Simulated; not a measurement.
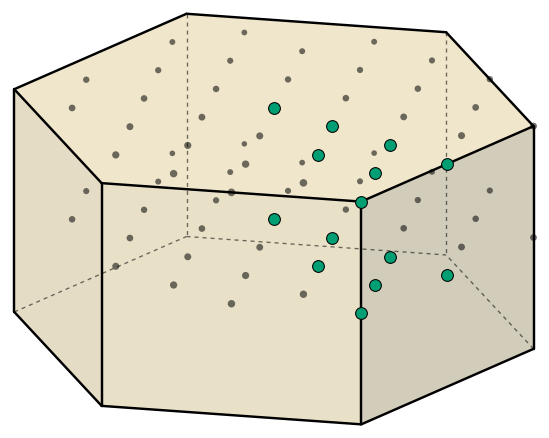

The Γ-centred 6×6×2 k-point mesh of a calculation on CuI (DFT, HSE06, plane waves, PAW), folded into the first Brillouin zone of the 4-atom cell that was run; each point of the zone's surface is drawn once. One point of each star is marked in colour. Space group P6_3mc.

```
Cu I
1.0
     4.24698    0.00000    0.00000
    -2.12349    3.67799    0.00000
     0.00000    0.00000    6.99960
Cu I
2 2
Direct
  0.66667 0.33333 0.87360
  0.33333 0.66667 0.37360
  0.66667 0.33333 0.50140
  0.33333 0.66667 0.00140
```

### To how many irreducible points do the crystal's point group and time reversal reduce the mesh (magnetic order left aside)?

14 of 72.

### List one member of each star with its weight, in the reciprocal vectors of this cell.

```
 k₁    k₂   k₃  weight
  0     0    0       1
1/6     0    0       6
  0     0  1/2       1
1/3  −1/6    0       6
1/6     0  1/2       6
1/3     0    0       6
1/3  −1/6  1/2       6
1/3     0  1/2       6
1/2  −1/6    0      12
1/2     0    0       3
1/2  −1/6  1/2      12
1/2     0  1/2       3
2/3  −1/3    0       2
2/3  −1/3  1/2       2
```

### How fine is the mesh?

Spacing |bᵢ|/nᵢ = 0.285, 0.285, 0.449 1/Å (2π included).

The HSE06 relaxation behind this (4 atoms in its input) took 2.5 min of wall time on one NVIDIA H100 GPU, with 2 threads of AMD EPYC 7R13 (Zen 3). The host was shared, so the time is rough. The program was a development build.
